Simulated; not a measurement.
## Run report: Ta, geometry relaxation (part 1 of 3)

System: Ta (slab, 12 atoms in the cell).
Method: DFT PBE+D3(BJ), scalar-relativistic, plane waves, PAW, no spin polarisation.

The structure derives from an entry of the Crystallography Open Database. The input holds or restrains some coordinates. It belongs to a series of runs on one base structure; here: clean slab, lower planes held.

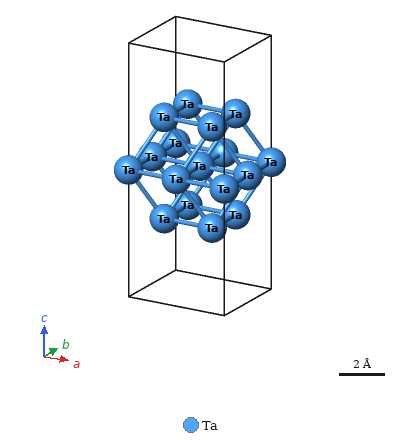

The starting structure (ball-and-stick view of the cell of the calculation, with the vacuum cut short, seen slightly off an axis). An atom can appear more than once, as a periodic image. Near neighbours in the periodic cell (some may lie outside the picture): Ta has 6 Ta at 2.84 Å; Ta has 8 Ta at 2.84 Å.

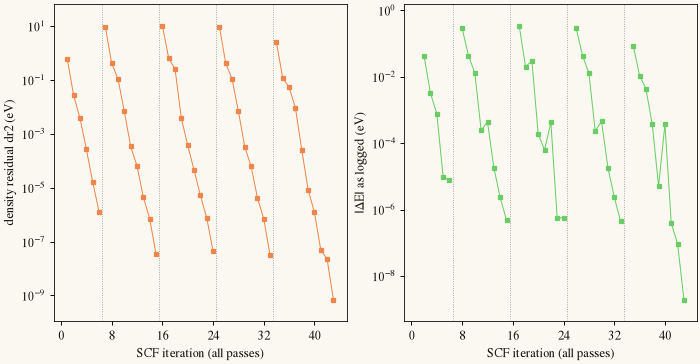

Convergence of the self-consistent field: density residual dr2 and size of the energy change against the SCF iteration. The dotted lines part the SCF passes of the relaxation: geometry steps, rejected trials and re-solves on a re-selected basis. The 5 passes take 6 to 10 iterations each, 43 in all.

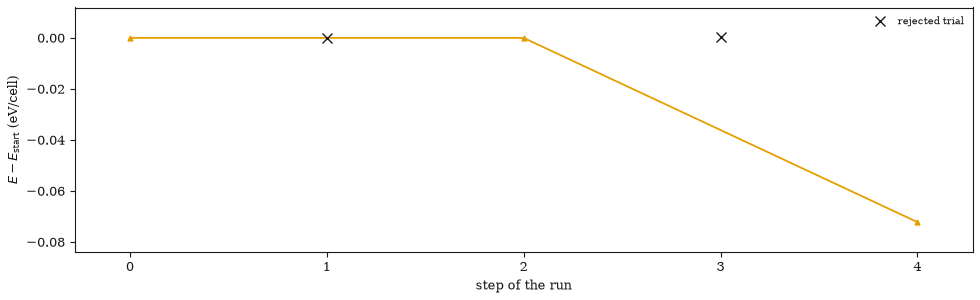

Progress of the restrained relaxation, step by step (the first geometry is step 0 here and step 1 in the log).

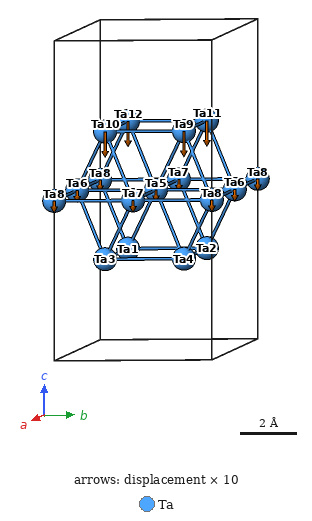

The starting structure with the displacements as orange arrows, magnified 10 times (ball-and-stick view of the cell of the calculation, with the vacuum cut short, seen slightly off an axis). The energy falls by 72.2 meV per cell of the calculation in 4 geometry steps. The largest force component goes from 0.32 to 0.024 eV/Å. The line search rejected the trial steps at points 1, 3 (counted from 0) and went back. The largest moves, 0.097 Å, are those of Ta9, Ta10, Ta11 and Ta12. The cell stays as it was. Distances before and after: Ta5–Ta12 2.845 → 2.804 Å, Ta1–Ta5 2.845 → 2.807 Å. (Atoms are counted from 1 in the order of the input.)

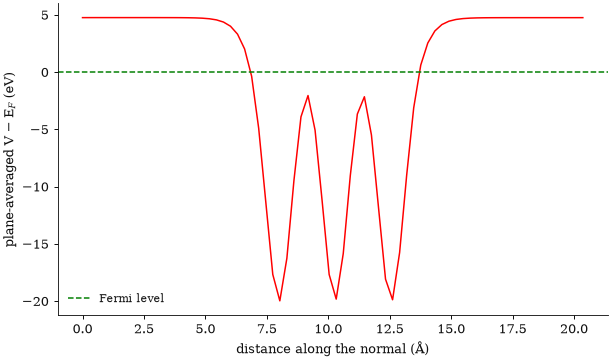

Plane average of the electrostatic potential energy of an electron across the cell, from the Fermi level. The vacuum level lies 4.76 eV above the Fermi level.

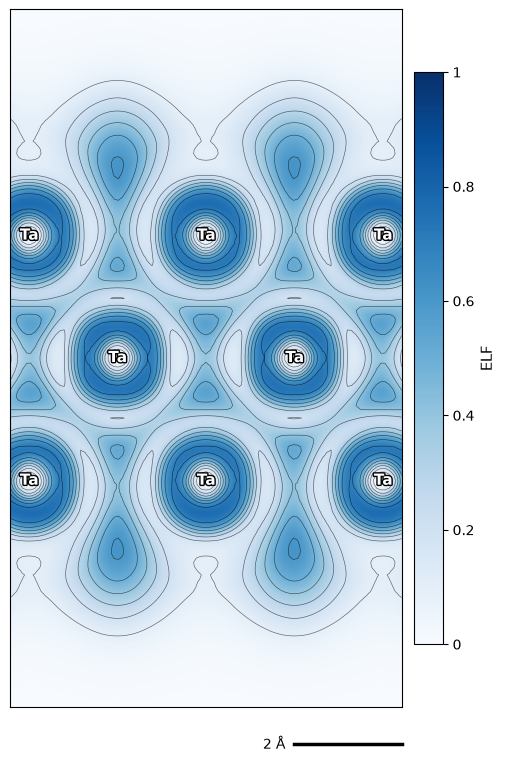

ELF on the (11̄0) plane of the calculation cell, a cut from vacuum to vacuum. The section cuts through Ta sites. Ta–Ta (2.80 Å): the ELF is about 0.30 at the midpoint (no shared electron pair). The strong features right at Ta lie inside the PAW spheres (semicore, d or f shells) and say nothing about bonding. The plotted fields are those of the smooth pseudo-waves, so they aren't physical inside the PAW spheres.

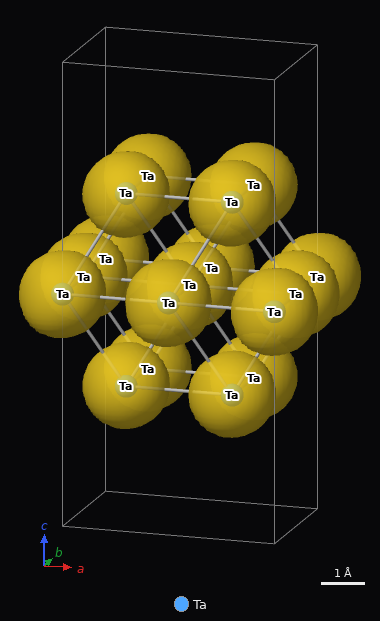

Isosurface of the valence electron density at 0.6 e/Å³ (yellow), seen slightly off an axis. Sticks mark near contacts. At this value the density breaks into separate islands; it holds about 70 % of the electrons treated as valence (semicore included). It is pinched off along the Ta–Ta (2.80 Å) and Ta–Ta (2.84 Å) contacts. On the grid the lowest density along these lines, outside the cores, is 0.34 e/Å³ (Ta–Ta, 2.80 Å) and 0.33 e/Å³ (Ta–Ta, 2.84 Å).

These pictures come from the run below.

## The input
```yaml
crystal:
  lattice:
    - [5.6896945745, 0.0, 0.0]
    - [-1.8965648582, 5.3642954887, 0.0]
    - [0.0, 0.0, 20.6456161666]
  atoms:
    - { symbol: Ta, position: [0.25, 0.25, 0.3874914624] }
    - { symbol: Ta, position: [0.25, 0.75, 0.3874914624] }
    - { symbol: Ta, position: [0.75, 0.25, 0.3874914624] }
    - { symbol: Ta, position: [0.75, 0.75, 0.3874914624] }
    - { symbol: Ta, position: [0.5, 0.5, 0.5] }
    - { symbol: Ta, position: [0.5, 0.0, 0.5] }
    - { symbol: Ta, position: [0.0, 0.5, 0.5] }
    - { symbol: Ta, position: [0.0, 0.0, 0.5] }
    - { symbol: Ta, position: [0.75, 0.75, 0.6125085376] }
    - { symbol: Ta, position: [0.75, 0.25, 0.6125085376] }
    - { symbol: Ta, position: [0.25, 0.75, 0.6125085376] }
    - { symbol: Ta, position: [0.25, 0.25, 0.6125085376] }
basis:
  ecutwfc: 420
kpoints:
  mp_grid: { grid: [4, 4, 1] }
hamiltonian:
  xc: pbe
  dispersion: d3bj
scf:
  occupations: { method: gaussian, width: 0.1 }
output:
  forces: true
  eigenvalues: true
  write_density: true
  write_potential: true
  elf: true
  volumetric_format: npy
relax:
  adjacent_minimum: "off"
  f_tol: 0.03
  max_steps: 70
  constraints: [{ sites: [0, 1, 2, 3] }]
efield:
  axis: 3
  dipole_correction: true
  ramp_width: 0.04
```

Launched with:
```bash
dft run input.yaml --threads 4 --pin off --max-ram 10240MiB --backend cpu --events-out ev --progress --plain --runs-dir out
```

## Log
```
Engine: dft, aarch64-unknown-linux-gnu
Pseudopotentials: kind: paw
Pseudopotential: Ta, paw, valence charge 13, recommended cutoff 420 eV (normal), Ta.paw
Functional definition: PBE
  parameter kappa = 0.804
  parameter beta = 0.06672455060314922
  exchange = pbe_x(kappa = kappa, mu = beta*pi^2/3)
  correlation = pbe_c(beta = beta)
Crystal: 12 atoms, lattice volume = 630.129 Å³
Basis set: ecut = 420 eV, 12309 PW (Γ), exchange–correlation on 80×80×288 points (8 copies of the dense FFT grid, shifted against one another)
Bands: 94, of which v1, the nominal top of the filled ones, is band 78 counted from 1 (77 counted from 0)
Symmetry: 16 space group operations
k-points: 7 of 16
Non-local potential: Ta, projectors of the file, l = 0: 3, l = 1: 2, l = 2: 2, l = 3: 1
PAW form: soft (Blöchl's): semilocal exchange-correlation on the pseudo side does not see the compensation charge
PAW one-centre angular grid: Ta, 590 points (default); XC on 64 Gauss nodes
Initial density: superposition of atomic densities (neutral atoms: chi_scale 0, normalization atom), corrected by the library's trained network
Initial wavefunctions: pseudopotential atomic-orbital guess
Functional: x = pbe(κ = 0.804, μ = 0.2195149727645171), c = pbe(β = 0.06672455060314922)
SCF iter   1: F=—  HF=-119183.082784 eV  |F-HF|=—  |Δ(HF+E_count)|=         —  Δρ=4.43e-3  dr2=5.93e-1  ethr=1.77e-3  p=0.000 e·Å  D=2.47e-14 V/Å  ΔV_dip=-0.00 eV  dr2_dipole=3.46e-6  V_vac-E_F(+/−)=4.84/4.84 eV  ⟨swp⟩=9.9  Hψ=3157  notcnv=0
efield: sawtooth ramp at fractional position 0.9800 (placed from the atoms, in the widest stretch of the axis that holds none; the zero of the levels goes with the place), width 0.0400; the density the first Hamiltonian is built on has a dipole p = 0.000 e·Å; the dipole correction subtracts the counter field D = 2.47e-14 V/Å, which shifts the + side's vacuum level by -0.00 eV against the − side's; the planar-averaged density in the ramp window peaks in size at 2.6e-5 e/Å³
preconditioner: auto → LDOS  [insulator: Δε(μ)=0.109 eV  Ē_g=3.546 eV  σ=0.100 eV  W_gap=0.53  n_scr=94 (ndim 8)  ℏωp=11.5 eV  f_vac=0.561  D(μ)=15.64/eV (n_scr^D=88)  ε∞_Penn≈11.4  β→1.0]
SCF iter   2: F=—  HF=-119183.041548 eV  |F-HF|=—  |Δ(HF+E_count)|=   4.12e-2  Δρ=1.52e-3  dr2=2.70e-2  ethr=3.80e-4  p=-0.000 e·Å  D=-1.67e-5 V/Å  ΔV_dip=0.00 eV  dr2_dipole=7.02e-6  V_vac-E_F(+/−)=4.74/4.74 eV  ⟨swp⟩=2.4  Hψ=939  notcnv=0  defer=23
SCF iter   3: F=—  HF=-119183.044758 eV  |F-HF|=—  |Δ(HF+E_count)|=   3.21e-3  Δρ=4.01e-4  dr2=3.83e-3  ethr=1.73e-5  p=0.000 e·Å  D=9.53e-7 V/Å  ΔV_dip=-0.00 eV  dr2_dipole=1.64e-7  V_vac-E_F(+/−)=4.77/4.77 eV  ⟨swp⟩=2.4  Hψ=967  notcnv=0  defer=23
SCF iter   4: F=—  HF=-119183.045534 eV  |F-HF|=—  |Δ(HF+E_count)|=   7.75e-4  Δρ=1.69e-4  dr2=2.78e-4  ethr=2.45e-6  p=0.000 e·Å  D=1.06e-6 V/Å  ΔV_dip=-0.00 eV  dr2_dipole=1.49e-10  V_vac-E_F(+/−)=4.77/4.77 eV  ⟨swp⟩=2.0  Hψ=837  notcnv=0  defer=21
iter 5 did not close the SCF: its close was put off for the readings that it lacked (scf_convergence_deferred on its scf_iter line)
SCF iter   5: F=-119183.045525 eV  HF=-119183.045524 eV  |F-HF|=1.47e-6  |Δ(HF+E_count)|=   9.73e-6  Δρ=4.91e-5  dr2=1.66e-5  ethr=1.78e-7  p=0.000 e·Å  D=7.63e-7 V/Å  ΔV_dip=-0.00 eV  dr2_dipole=1.21e-9  V_vac-E_F(+/−)=4.77/4.77 eV  ⟨swp⟩=2.1  Hψ=908  notcnv=0  defer=21
SCF iter   6: F=-119183.045532 eV  HF=-119183.045532 eV  |F-HF|=8.15e-8  |Δ(HF+E_count)|=   7.61e-6  Δρ=1.17e-5  dr2=1.31e-6  ethr=1.06e-8  p=0.000 e·Å  D=2.43e-7 V/Å  ΔV_dip=-0.00 eV  dr2_dipole=9.28e-11  V_vac-E_F(+/−)=4.77/4.77 eV  ⟨swp⟩=28.1  Hψ=7131  notcnv=0
SCF 1 converged in 6 iterations: F = -119183.045532 eV  dr2 = 1.31e-6
  greatest PAW one-centre occupation: 0.999 electrons in one spin orbital (limit 2), on the Ta atom at site 3 (counted from 0), in its partial waves of l = 0
relax step   1: F+E_penalty+E_count = -119183.04553163 eV  Δ(F+E_penalty+E_count) = +0.000e0 eV  max|allowed force component| = 3.172e-1 eV/Å  Δτ_max = 0.0000 Å  (6 SCF iters, dr2 threshold 2.25e-5 eV, accepted)
Initial density: handed on by an earlier stage of this run
Initial wavefunctions: those handed on with the density
SCF iter   1: F=—  HF=-119183.387844 eV  |F-HF|=—  |Δ(HF+E_count)|=         —  Δρ=1.20e-2  dr2=9.67e0  ethr=3.10e-3  p=-0.000 e·Å  D=-1.12e-6 V/Å  ΔV_dip=0.00 eV  dr2_dipole=2.90e0  V_vac-E_F(+/−)=4.79/4.79 eV  ⟨swp⟩=5.9  Hψ=1625  notcnv=0  defer=29
efield: sawtooth ramp at fractional position 0.9800 (handed on by an earlier solve), width 0.0400; the density the first Hamiltonian is built on has a dipole p = -0.000 e·Å; the dipole correction subtracts the counter field D = -1.12e-6 V/Å, which shifts the + side's vacuum level by +0.00 eV against the − side's; the planar-averaged density in the ramp window peaks in size at 2.7e-6 e/Å³
preconditioner: auto → LDOS  [metal: Δε(μ)=0.072 eV  Ē_g=3.682 eV  σ=0.100 eV  W_gap=0.38  n_scr=94 (ndim 8)  ℏωp=11.5 eV  f_vac=0.572  D(μ)=15.09/eV (n_scr^D=88)  β→1.0]
SCF iter   2: F=—  HF=-119183.101375 eV  |F-HF|=—  |Δ(HF+E_count)|=   2.86e-1  Δρ=4.58e-3  dr2=4.18e-1  ethr=3.10e-3  p=0.051 e·Å  D=1.47e-2 V/Å  ΔV_dip=-0.30 eV  dr2_dipole=2.62e-2  V_vac-E_F(+/−)=4.49/4.79 eV  ⟨swp⟩=2.9  Hψ=885  notcnv=1  defer=35
SCF iter   3: F=—  HF=-119183.057690 eV  |F-HF|=—  |Δ(HF+E_count)|=   4.37e-2  Δρ=1.83e-3  dr2=1.11e-1  ethr=2.68e-4  p=0.014 e·Å  D=4.06e-3 V/Å  ΔV_dip=-0.08 eV  dr2_dipole=6.34e-3  V_vac-E_F(+/−)=4.72/4.81 eV  ⟨swp⟩=3.0  Hψ=1217  notcnv=0  defer=36
SCF iter   4: F=—  HF=-119183.044702 eV  |F-HF|=—  |Δ(HF+E_count)|=   1.30e-2  Δρ=4.93e-4  dr2=6.83e-3  ethr=7.12e-5  p=0.013 e·Å  D=3.74e-3 V/Å  ΔV_dip=-0.08 eV  dr2_dipole=6.25e-4  V_vac-E_F(+/−)=4.72/4.79 eV  ⟨swp⟩=2.0  Hψ=862  notcnv=0  defer=36
SCF iter   5: F=—  HF=-119183.044944 eV  |F-HF|=—  |Δ(HF+E_count)|=   2.42e-4  Δρ=1.85e-4  dr2=3.41e-4  ethr=4.38e-6  p=0.009 e·Å  D=2.44e-3 V/Å  ΔV_dip=-0.05 eV  dr2_dipole=2.19e-6  V_vac-E_F(+/−)=4.73/4.79 eV  ⟨swp⟩=2.1  Hψ=835  notcnv=0  defer=36
SCF iter   6: F=—  HF=-119183.045387 eV  |F-HF|=—  |Δ(HF+E_count)|=   4.43e-4  Δρ=6.65e-5  dr2=6.50e-5  ethr=2.19e-7  p=0.007 e·Å  D=2.02e-3 V/Å  ΔV_dip=-0.04 eV  dr2_dipole=8.64e-7  V_vac-E_F(+/−)=4.75/4.79 eV  ⟨swp⟩=2.6  Hψ=1158  notcnv=0  defer=36
iter 7 did not close the SCF: its close was put off until two iterations running show no level that it waits for move by more than its bar (scf_convergence_deferred on its scf_iter line)
SCF iter   7: F=-119183.045405 eV  HF=-119183.045405 eV  |F-HF|=3.63e-7  |Δ(HF+E_count)|=   1.84e-5  Δρ=1.73e-5  dr2=4.43e-6  ethr=4.03e-9  p=0.006 e·Å  D=1.68e-3 V/Å  ΔV_dip=-0.03 eV  dr2_dipole=3.47e-7  V_vac-E_F(+/−)=4.75/4.79 eV  ⟨swp⟩=24.1  Hψ=7392  notcnv=0
iter 8 did not close the SCF: its close was put off until two iterations running show no level that it waits for move by more than its bar (scf_convergence_deferred on its scf_iter line)
SCF iter   8: F=-119183.045407 eV  HF=-119183.045408 eV  |F-HF|=2.03e-7  |Δ(HF+E_count)|=   2.32e-6  Δρ=5.84e-6  dr2=7.16e-7  ethr=2.84e-9  p=0.006 e·Å  D=1.63e-3 V/Å  ΔV_dip=-0.03 eV  dr2_dipole=1.74e-7  V_vac-E_F(+/−)=4.75/4.79 eV  ⟨swp⟩=11.9  Hψ=5806  notcnv=0
SCF iter   9: F=-119183.045408 eV  HF=-119183.045408 eV  |F-HF|=1.91e-8  |Δ(HF+E_count)|=   4.81e-7  Δρ=1.69e-6  dr2=3.46e-8  ethr=4.59e-10  p=0.006 e·Å  D=1.60e-3 V/Å  ΔV_dip=-0.03 eV  dr2_dipole=3.81e-10  V_vac-E_F(+/−)=4.75/4.79 eV  ⟨swp⟩=10.6  Hψ=5177  notcnv=0
SCF 2 converged in 9 iterations: F = -119183.045408 eV  dr2 = 3.46e-8
  greatest PAW one-centre occupation: 1.000 electrons in one spin orbital (limit 2), on the Ta atom at site 11 (counted from 0), in its partial waves of l = 0
```

Run time: a run of the PBE+D3(BJ) relaxation behind this (12 atoms in its input) needed 64 s (wall time) on 4 threads of Arm Neoverse V2, with a peak memory of 1.4 GiB. The host was shared with other jobs. The program was a development build.
